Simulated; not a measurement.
The structure in question:

```
CELL_PARAMETERS angstrom
5.02404 0.00000 0.00000
0.00000 5.02404 0.00000
0.00000 0.00000 5.02404
ATOMIC_POSITIONS crystal
Sc 0.50000 0.00000 0.00000
S 0.00000 0.00000 0.00000
Sc 0.50000 0.50000 0.50000
S 0.00000 0.50000 0.50000
Sc 0.00000 0.00000 0.50000
S 0.50000 0.00000 0.50000
Sc 0.00000 0.50000 0.00000
S 0.50000 0.50000 0.00000
```

What would you see if this were drawn?

The formula is ScS. The lattice is face-centred cubic and the space group Fm-3m (No. 225). Among the common structure types it is rock salt (NaCl type). Cell content 4 Sc, 4 S; Z = 4. The coordination shell of Sc holds six S in an octahedral arrangement at 2.51 Å. S is coordinated by six Sc in an octahedral arrangement at 2.51 Å. The bonds build a three-dimensional framework.

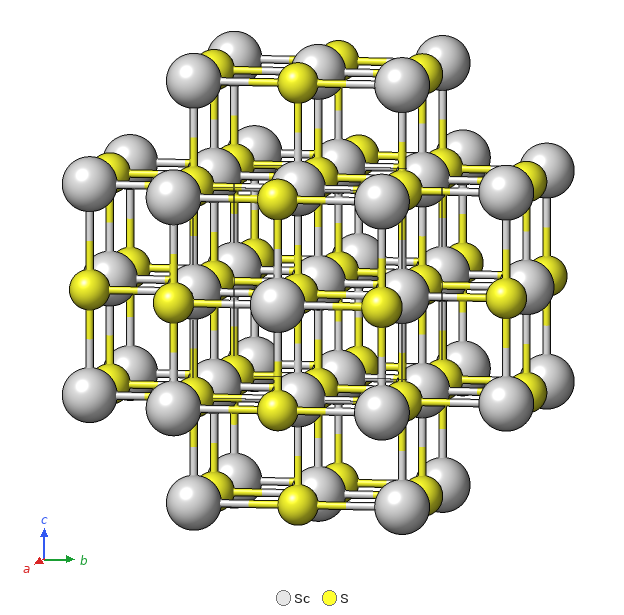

An orthographic ball-and-stick view of the structure, slightly off an axis. The parallelepiped is the conventional unit cell. Atoms of adjacent cells appear where they bond to atoms in the box. Colours: scandium white, sulfur yellow.

The initial geometry was a structure as deposited in the Crystallography Open Database. The cell was then strained or its atoms displaced on purpose. The program was used for an electronic-structure calculation on it.

At this level of theory the cell isn't at rest (compressed, at 9 GPa), so its distances can differ from those at equilibrium, the more so the softer the solid.

Run time: the PBEsol single point behind this (2 atoms in its input) needed 2.3 s (wall time) on one thread (processor not recorded). The program was a development build.
